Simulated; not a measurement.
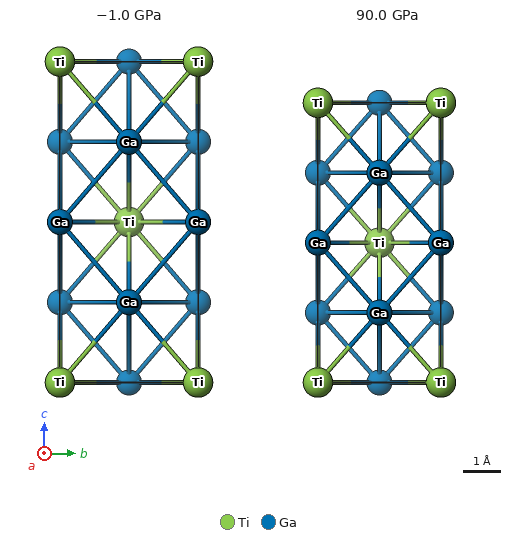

Solid TiGa3 (set up in I4/mmm), relaxed (cell and atoms) at several target pressures. The picture shows the first and the last member. The picture is a ball-and-stick view of the conventional cell (2 times the calculation's cell), seen along the a axis. Lengths and directions refer to the drawn axes.

Computed with an electronic-structure code: DFT r2SCAN, scalar-relativistic, plane waves, PAW. Set-up: plane-wave cutoff 500 eV; k-point mesh 16 × 16 × 16 at −1.0 to 50.0, 18 × 18 × 18 at 90.0 GPa; occupations gaussian; smearing width 0.1 eV; no spin polarisation; cell and atoms relaxed; force threshold 0.008 eV/Å.

```csv
pressure (GPa),volume (Å³/atom),a (Å),c (Å)
−1.0,15.582,3.772,8.764
0.0,15.444,3.761,8.732
1.0,15.312,3.751,8.704
4.0,14.938,3.723,8.620
12.0,?,?,?
25.0,13.203,3.583,8.229
50.0,11.989,3.475,7.942
90.0,10.768,3.358,7.638
```

> Fill in the missing row.

Murnaghan's form V = V₀(1 + B′P/B₀)^(−1/B′), with V₀ = 15.444 Å³ from the row at zero pressure, fits the other rows with B₀ = 117 GPa and B′ = 3.81 (largest miss 0.018 Å³). At 12.0 GPa it gives 15.444 × (1 + 3.81 × 12.0/117)^(−1/3.81) = 14.163 Å³ per atom. The calculation gives 14.150 Å³/atom (a = 3.661 Å, c = 8.446 Å). The estimate is 0.013 Å³/atom too high. From the first member to the last: Ga–Ti 2.891 → 2.543 Å, Ga–Ga 2.891 → 2.543 Å, Ga–Ti 2.667 → 2.375 Å.

The whole series:

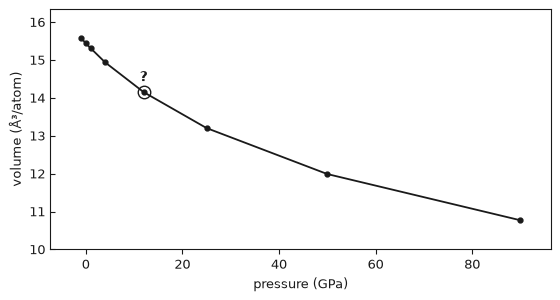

Whether another phase lies lower wasn't checked.

Timing: 8 of the runs behind this (inputs of 4 atoms) needed 2.4 to 3.7 min of wall time each (median 3.4 min), on one thread of Intel Xeon 6975P-C (Granite Rapids) or virtual AMD Turin (Zen 5). For example: r2SCAN cell relaxation, 3.7 min. Launch command: `dft run input.yaml --threads 1 --pin off --max-ram 2560MiB --backend cpu --events-out ev --progress --plain --runs-dir out`. The hosts were shared, and the program was a development build.
